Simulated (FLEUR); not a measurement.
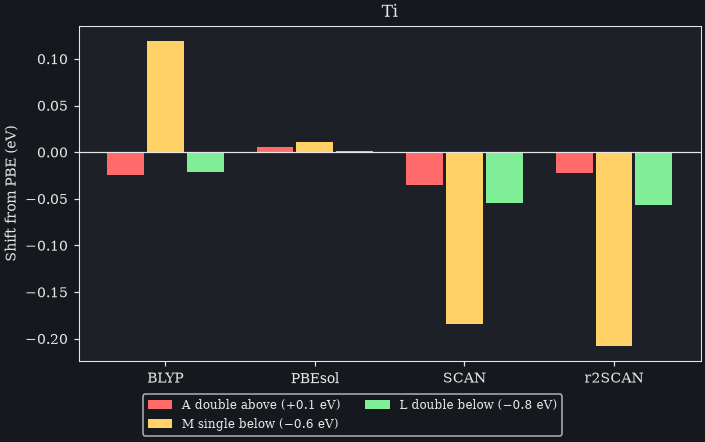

Levels near the Fermi level of hcp Ti, space group P6_3/mmc, 2 atoms in the cell (a = 2.950 Å, c = 4.680 Å (hexagonal axes)), a metal, by five methods on one cell, as shifts from PBE. Each level is counted from the Fermi level of its run and named by k point, degeneracy (spin aside) and side; the legend gives its PBE energy.

Which method departs most from PBE, and how?

r2SCAN (and SCAN nearly alike): it moves A double above by −0.02 eV, M single below by −0.21 eV and L double below by −0.06 eV.

| method | A double above (eV) | M single below (eV) | L double below (eV) |
| --- | --- | --- | --- |
| BLYP | 0.06 | −0.51 | −0.81 |
| PBE | 0.09 | −0.63 | −0.79 |
| PBEsol | 0.09 | −0.62 | −0.79 |
| SCAN | 0.05 | −0.81 | −0.84 |
| r2SCAN | 0.07 | −0.84 | −0.85 |

Settings. BLYP: all-electron, 10×10×6 k mesh, Fermi-Dirac smearing of 0.05 eV (FLEUR MaX-R8.1 (later development tree)). PBE: all-electron, 10×10×6 k mesh, Fermi-Dirac smearing of 0.05 eV (FLEUR MaX-R8.1 (later development tree)). PBEsol: all-electron, 10×10×6 k mesh, Fermi-Dirac smearing of 0.05 eV (FLEUR). SCAN: all-electron, 10×10×6 k mesh, Fermi-Dirac smearing of 0.05 eV (FLEUR). r2SCAN: all-electron, 10×10×6 k mesh, Fermi-Dirac smearing of 0.05 eV (FLEUR MaX-R8.1 (later development tree)). No run carries moments or holds spin-orbit coupling.

SCAN and r2SCAN: the meta-GGA is that of a development version, with a GGA for the radial functions and cores and without core tails. The Fermi levels are those of this mesh and smearing.

Wall times with 2 atoms in the input: BLYP band structure, 31 s; SCAN band structure, 33 s; PBE single point, 43 s; PBEsol single point, 71 s; r2SCAN band structure, 3.2 min. They ran on one thread of various Arm Neoverse and Intel Xeon processors. Launch command of the longest: `inpgen -f crystal.txt -profile fastHighL; fleur_MPI; fleur_MPI (bands)`. The times give a sense of scale, and aren't a controlled comparison. The hosts were shared with other jobs, which can slow a run.
